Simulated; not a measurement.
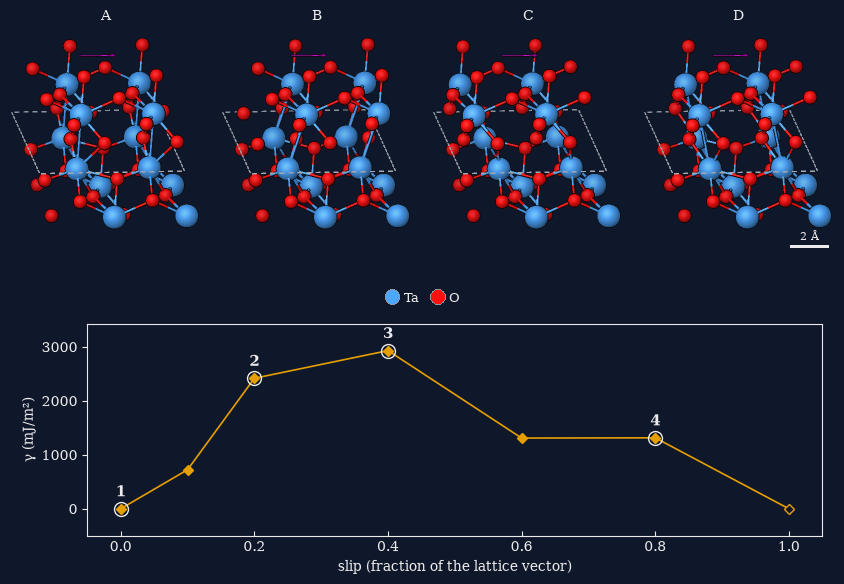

Solid Ta2O5 (C2): the crystal above a cut along the (0 0 1) plane of the conventional cell (between a plane of O/Ta below and one of O above, 1.27 Å apart) is slid rigidly by fractions of an in-plane lattice vector 3.90 Å long (a generalised stacking fault). One cut stands in each cell, which starts 10.2 Å high; nothing is relaxed, and the dashed outline marks the cut, the arrow on top the direction of slip. The frames are shuffled; the numbered points of the plot belong to them. Hollow markers are points alike by symmetry, not computed again. Style: ball-and-stick. Shown: the layers on both sides of the cut, obliquely from above.

Level of theory: DFT PBEsol, scalar-relativistic, plane waves, PAW. (plane-wave cutoff 420 eV; k-point mesh 7 × 7 × 3; occupations gaussian; smearing width 0.05 eV; no spin polarisation). Energies (free energies at the smearing named) are counted from the relaxed crystal.

**Match the frames to the points.**

Point 1 is frame D (the slip 0.00, 0 mJ/m²); 2 is frame A (the slip 0.20, 2417 mJ/m²); 3 is frame B (the slip 0.40, 2930 mJ/m²); 4 is frame C (the slip 0.80, 1314 mJ/m²). The curve starts and ends at zero, since a full lattice vector restores the crystal. Its highest computed point is 2930 mJ/m² at slip 0.40. The points are too sparse to place its extrema closely. Relaxation across the fault would lower the values.

Run times: 6 of the runs behind this (PBEsol single point; inputs of 14 atoms) needed 23 to 33 s of wall time each (median 28 s), on 2 threads of Intel Xeon Platinum 8488C (Sapphire Rapids). Launch command: `dft run input.yaml --threads 2 --pin off --max-ram 5120MiB --backend cpu --events-out ev --progress --plain --runs-dir out`. The hosts were shared with other jobs. The program was a development build.
